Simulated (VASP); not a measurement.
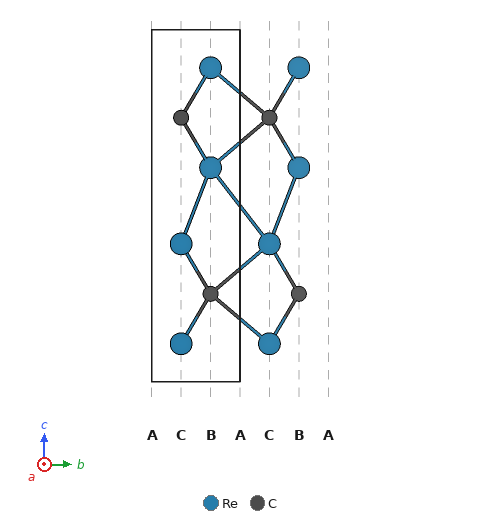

Projection along an edge of the hexagonal mesh, stacking direction c upwards. The dashed lines mark the three columns A (0, 0), B (1/3, 2/3) and C (2/3, 1/3). The sequence starts with the first layer at or above the cell's origin.

System Re2C; source of the atomic positions: the geometry relaxed with VASP 6.6.1, VASP Kohn-Sham DFT of a periodic cell, RPBE, VASP PAW PBE potentials, recommended.

> List the layers of one repeat.

Re(C) – C(B) – Re(C) – Re(B) – C(C) – Re(B) (six layers in 9.93 Å).

Cost: the RPBE cell relaxation behind this (6 atoms in its input) took 4.6 min of wall time on one MPI rank of Intel Xeon Platinum 8259CL (Skylake/Cascade Lake). The host was shared with other jobs.
